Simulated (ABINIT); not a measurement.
Geometry relaxation of TiSi (part 1 of 4)

System: TiSi (Cmmm, 2 atoms in the cell).
Method: Kohn-Sham DFT of a periodic cell, r2SCAN, JTH PAW PBE v2.0, no spin polarisation (ABINIT 10.8.3).

The structure derives from a Materials Project entry.

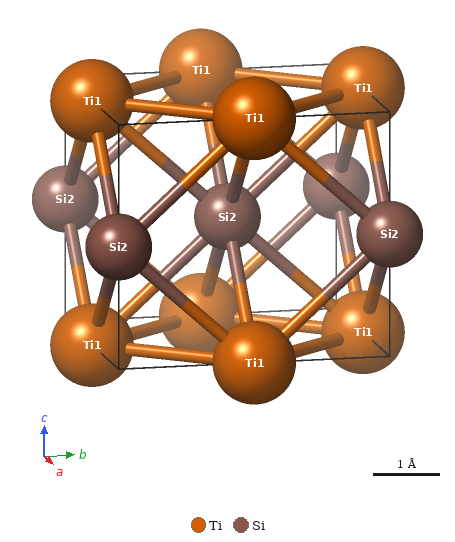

Figure 1. The structure as given in the input (ball-and-stick view of the cell 2 times as large as that of the calculation, set on its symmetry axes, seen slightly off an axis; atoms are numbered from 1 in the order of the input). An atom can appear more than once, as a periodic image.

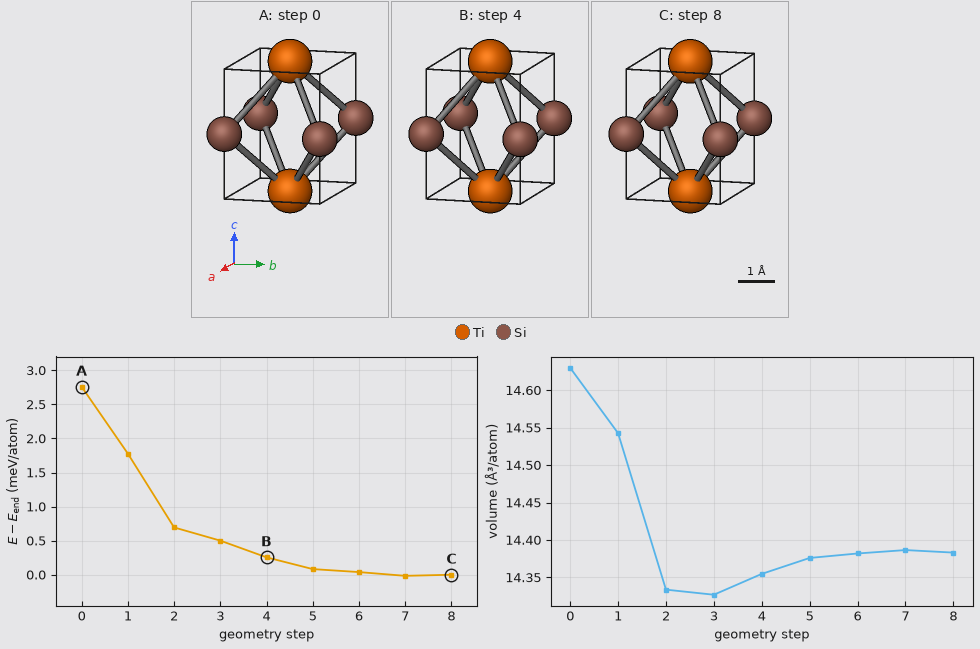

Figure 2. Frames of the relaxation (ball-and-stick view of the cell of the calculation, seen slightly off an axis) above the curves, on which the letters mark them (steps are counted from 0).

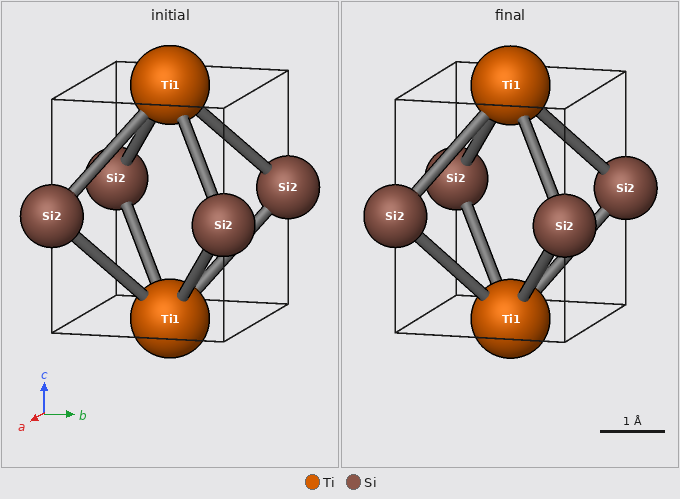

Figure 3. Before (left) and after (right) the relaxation, at one scale (ball-and-stick view of the cell of the calculation, seen slightly off an axis). The energy falls by 2.8 meV per atom in 8 geometry steps. All forces vanish by symmetry, so only the cell relaxes. No atom moves by more than 0.005 Å relative to the cell. Cell: a = b 2.790 → 2.761 Å (−1.0 %), c 3.804 → 3.800 Å (−0.1 %), γ 98.8° → 96.8°. Volume −1.7 %. Among the contacts that change: Ti1–Si2 2.846 → 2.805 Å, Ti1–Ti1 2.790 → 2.761 Å. The space group stays Cmmm (No. 65). (Atoms are counted from 1 in the order of the input.)

These pictures come from the run below.

## Input file
```
pp_dirpath "./"
pseudos "Ti.GGA_PBE-JTH.xml, Si.GGA_PBE-JTH.xml"

acell 3*1.0 Angstrom
rprim
     1.8161780000    -2.1176240000     0.0000000000
     1.8161780000     2.1176240000     0.0000000000
     0.0000000000     0.0000000000     3.8039340000
ntypat 2
znucl 22 14
natom 2
typat 1 2
xcart
     1.8161780000     0.0000000000     0.0000000000
     0.0000000000     0.0000000000     1.9019670000 Angstrom
chkprim 0
chksymtnons 0
tolsym 1.0e-6

ecut 489.804952 eV
pawecutdg 36.0

kptopt 1
ngkpt 7 7 5
nshiftk 1
shiftk 0.0 0.0 0.0

ixc -497498
usekden 1
pawxcdev 0

nband 12
occopt 3
tsmear 0.00183747

nstep 100
tolvrs 1.0e-7

iomode 3
prtwf 0
prtden 0
prteig 0
prtebands 0
enunit 2

ionmov 2
ntime 60
tolmxf 0.0005
optcell 2
dilatmx 1.08
ecutsm 0.5
```

Run as:
```bash
abinit run.abi > log 2>&1
```

## Output
```
.Version 10.8.3 of ABINIT
 Symmetries : space group Cm m m (# 65); Bravais oC (1-face-center ortho.)
================================================================================
 Values of the parameters that define the memory need of the present run
     intxc =       0    ionmov =       2      iscf =      17    lmnmax =      18
     lnmax =       6     mgfft =      30  mpssoang =       3    mqgrid =    3001
     natom =       2  nloc_mem =       2    nspden =       1   nspinor =       1
    nsppol =       1      nsym =       8    n1xccc =       1    ntypat =       2
    occopt =       3   xclevel =       2
       mpw =         925          nfft =       17280          nkpt =          48
 PAW method is used; the additional fine FFT grid is defined by:
   mgfftf=        45    nfftf =     46080
================================================================================
================================================================================

--------------------------------------------------------------------------------
------------- Echo of variables that govern the present computation ------------
--------------------------------------------------------------------------------
 -outvars: echo values of preprocessed input variables --------
            acell      1.8897261259E+00  1.8897261259E+00  1.8897261259E+00 Bohr
              amu      4.78800000E+01  2.80855000E+01
          chkprim           0
      chksymtnons           0
          dilatmx      1.08000000E+00
             ecut      1.80000000E+01 Hartree
           ecutsm      5.00000000E-01 Hartree
           enunit           2
           ionmov           2
              ixc     -497498
         kptrlatt        7    0    0      0    7    0      0    0    5
          kptrlen      3.59419673E+01
            natom           2
            nband          12
            ngfft          24      24      30
          ngfftdg          32      32      45
             nkpt          48
            nstep         100
             nsym           8
            ntime          60
           ntypat           2
           occopt           3
          optcell           2
        pawecutdg      3.60000000E+01 Hartree
         pawxcdev           0
           prtden           0
        prtebands           0
           prteig           0
          prtkden           1
            prtwf           0
            rprim      1.8161780000E+00 -2.1176240000E+00  0.0000000000E+00
                       1.8161780000E+00  2.1176240000E+00  0.0000000000E+00
                       0.0000000000E+00  0.0000000000E+00  3.8039340000E+00
          spgroup          65
           tolmxf      5.00000000E-04
           tolsym      1.00000000E-06
           tolvrs      1.00000000E-07
           tsmear      1.83747000E-03 Hartree
            typat      1  2
          usekden           1
           useylm           1
           xangst      1.8161780000E+00 -1.1745014319E-16  0.0000000000E+00
                       0.0000000000E+00  0.0000000000E+00  1.9019670000E+00
            xcart      3.4320790159E+00 -2.2194860407E-16  0.0000000000E+00
                       0.0000000000E+00  0.0000000000E+00  3.5941967305E+00
             xred      5.0000000000E-01  5.0000000000E-01  0.0000000000E+00
                       0.0000000000E+00  0.0000000000E+00  5.0000000000E-01
            znucl       22.00000   14.00000

================================================================================

 chkinp: Checking input parameters for consistency.

================================================================================
== DATASET  1 ==================================================================

--- !DatasetInfo
iteration_state: {dtset: 1, }
dimensions: {natom: 2, nkpt: 48, mband: 12, nsppol: 1, nspinor: 1, nspden: 1, mpw: 925, }
cutoff_energies: {ecut:  18.0, pawecutdg:  36.0, }
electrons: {nelect:   1.60000000E+01, charge:   0.00000000E+00, occopt:   3.00000000E+00, tsmear:   1.83747000E-03, }
meta: {optdriver: 0, ionmov: 2, optcell: 2, iscf: 17, paral_kgb: 0, }
...

 Real(R)+Recip(G) space primitive vectors, cartesian coordinates (Bohr,Bohr^-1):
 R(1)=  3.4320790 -4.0017294  0.0000000  G(1)=  0.1456843 -0.1249460  0.0000000
 R(2)=  3.4320790  4.0017294  0.0000000  G(2)=  0.1456843  0.1249460  0.0000000
 R(3)=  0.0000000  0.0000000  7.1883935  G(3)=  0.0000000  0.0000000  0.1391131
 Unit cell volume ucvol=  1.9745441E+02 bohr^3
 Angles (23,13,12)=  9.00000000E+01  9.00000000E+01  9.87639873E+01 degrees

 Coarse grid specifications (used for wave-functions):

 getcut: wavevector=  0.0000  0.0000  0.0000  ngfft=  24  24  30
         ecut(hartree)=     20.995   => boxcut(ratio)=   2.02332

 Fine grid specifications (used for densities):

 getcut: wavevector=  0.0000  0.0000  0.0000  ngfft=  32  32  45
         ecut(hartree)=     41.990   => boxcut(ratio)=   2.08165

--- Pseudopotential description ------------------------------------------------
- pspini: atom type   1  psp file is ./Ti.GGA_PBE-JTH.xml
 Pseudopotential format is: paw10
 basis_size (lnmax)=  6 (lmn_size= 18), orbitals=   0   0   1   1   2   2
 Spheres core radius: rc_sph= 2.30802695
 Shapefunction is BESSEL type: shapef(r,l)=aa(1,l)*jl(q(1,l)*r)+aa(2,l)*jl(q(2,l)*r)
 Radius for shape functions =  2.01037111
 Compensation charge density is not taken into account in XC energy/potential

- pspini: atom type   2  psp file is ./Si.GGA_PBE-JTH.xml
 Pseudopotential format is: paw10
 basis_size (lnmax)=  4 (lmn_size=  8), orbitals=   0   0   1   1
 Spheres core radius: rc_sph= 1.90944987
 Shapefunction is BESSEL type: shapef(r,l)=aa(1,l)*jl(q(1,l)*r)+aa(2,l)*jl(q(2,l)*r)
 Radius for shape functions =  1.60149249
 Compensation charge density is not taken into account in XC energy/potential

   4.83644973E+02                                ecore*ucvol(ha*bohr**3)
--------------------------------------------------------------------------------

================================================================================

=== [ionmov= 2] Broyden-Fletcher-Goldfarb-Shanno method (forces)
================================================================================

--- Iteration: ( 1/60) Internal Cycle: (1/1)
--------------------------------------------------------------------------------

---SELF-CONSISTENT-FIELD CONVERGENCE--------------------------------------------

--- !BeginCycle
iteration_state: {dtset: 1, itime: 1, icycle: 1, }
solver: {iscf: 17, nstep: 100, nline: 4, wfoptalg: 10, }
tolerances: {tolvrs: 1.00E-07, }
...

     iter   Etot(hartree)      deltaE(h)  residm     nres2
 ETOT  1  -56.900266331441    -5.690E+01 3.899E+00 9.615E+00
 ETOT  2  -57.351875145116    -4.516E-01 1.259E-01 1.278E+00
 ETOT  3  -57.354715394350    -2.840E-03 1.068E-01 2.530E-01
 ETOT  4  -57.355471398489    -7.560E-04 6.291E-03 1.207E-01
 ETOT  5  -57.355194187396     2.772E-04 1.537E-02 6.663E-04
 ETOT  6  -57.355381186247    -1.870E-04 8.891E-04 1.306E-03
 ETOT  7  -57.355483102720    -1.019E-04 2.774E-04 1.506E-03
 ETOT  8  -57.355557357370    -7.425E-05 5.546E-04 3.423E-03
 ETOT  9  -57.355590945516    -3.359E-05 2.525E-04 3.473E-03
 ETOT 10  -57.355631483965    -4.054E-05 4.940E-04 1.066E-02
 ETOT 11  -57.355688387472    -5.690E-05 5.027E-05 2.544E-02
 ETOT 12  -57.355719237715    -3.085E-05 1.441E-04 2.834E-02
 ETOT 13  -57.355750362868    -3.113E-05 1.399E-04 3.971E-02
 ETOT 14  -57.355747587437     2.775E-06 9.139E-05 3.424E-02
 ETOT 15  -57.355664991663     8.260E-05 6.461E-04 5.133E-04
 ETOT 16  -57.355693371306    -2.838E-05 1.303E-04 9.821E-04
 ETOT 17  -57.355702960084    -9.589E-06 5.822E-04 7.619E-04
 ETOT 18  -57.355720021258    -1.706E-05 3.064E-05 1.992E-03
 ETOT 19  -57.355723416349    -3.395E-06 2.978E-04 1.320E-03
 ETOT 20  -57.355727160204    -3.744E-06 2.553E-05 5.488E-04
 ETOT 21  -57.355729434260    -2.274E-06 1.556E-04 1.766E-04
 ETOT 22  -57.355731663177    -2.229E-06 1.751E-05 8.343E-06
 ETOT 23  -57.355733510172    -1.847E-06 7.508E-05 6.063E-06
 ETOT 24  -57.355734203717    -6.935E-07 1.363E-05 1.178E-05
 ETOT 25  -57.355734744470    -5.408E-07 3.882E-05 3.329E-07
 ETOT 26  -57.355735223743    -4.793E-07 5.982E-06 7.753E-07
 ETOT 27  -57.355735542622    -3.189E-07 2.394E-05 2.290E-07
 ETOT 28  -57.355735780535    -2.379E-07 3.978E-06 1.809E-07
 ETOT 29  -57.355735961169    -1.806E-07 1.566E-05 3.137E-08

 At SCF step   29       nres2   =  3.14E-08 < tolvrs=  1.00E-07 =>converged.

Result for kinetic energy density :

--------------------------------------------------------------------------------
 Total kinetic energy density [Ha/Bohr^3]
)     Maximum=    1.2095E+00  at reduced coord.    0.5000    0.5000    0.0000
)     Minimum=    7.9639E-03  at reduced coord.    0.5000    0.5000    0.4889
   Integrated=    9.4031E+00
--------------------------------------------------------------------------------

 Cartesian components of stress tensor (hartree/bohr^3)
  sigma(1 1)=  1.18837723E-05  sigma(3 2)=  0.00000000E+00
  sigma(2 2)=  1.41287131E-04  sigma(3 1)=  0.00000000E+00
  sigma(3 3)=  4.59122186E-05  sigma(2 1)=  0.00000000E+00

--- !ResultsGS
iteration_state: {dtset: 1, itime: 1, icycle: 1, }
comment   : Summary of ground state results
lattice_vectors:
- [  3.4320790,  -4.0017294,   0.0000000, ]
- [  3.4320790,   4.0017294,   0.0000000, ]
- [  0.0000000,   0.0000000,   7.1883935, ]
lattice_lengths: [   5.27191,    5.27191,    7.18839, ]
lattice_angles: [ 90.000,  90.000,  98.764, ] # degrees, (23, 13, 12)
lattice_volume:   1.9745441E+02
convergence: {deltae: -1.806E-07, res2:  3.137E-08, residm:  1.566E-05, diffor: null, }
etotal    :  -5.73557360E+01
entropy   :   0.00000000E+00
fermie    :   3.47454174E-01
cartesian_stress_tensor: # hartree/bohr^3
- [  1.18837723E-05,   0.00000000E+00,   0.00000000E+00, ]
- [  0.00000000E+00,   1.41287131E-04,   0.00000000E+00, ]
- [  0.00000000E+00,   0.00000000E+00,   4.59122186E-05, ]
pressure_GPa:  -1.9524E+00
xred      :
- [  5.0000E-01,   5.0000E-01,   0.0000E+00, Ti]
- [  0.0000E+00,   0.0000E+00,   5.0000E-01, Si]
cartesian_forces: # hartree/bohr
- [ -0.00000000E+00,  -0.00000000E+00,  -0.00000000E+00, ]
- [ -0.00000000E+00,  -0.00000000E+00,  -0.00000000E+00, ]
force_length_stats: {min:   0.00000000E+00, max:   0.00000000E+00, mean:   0.00000000E+00, }
...

 Integrated electronic density in atomic spheres:
 ------------------------------------------------
 Atom  Sphere_radius  Integrated_density
    1        2.30803         10.26990592
    2        1.90945          1.51008339

---OUTPUT-----------------------------------------------------------------------
```

Time and hardware: the r2SCAN cell relaxation behind this (2 atoms in its input) took 7.1 min of wall time on one thread of Arm Neoverse V1. The host was shared, so the time is rough.
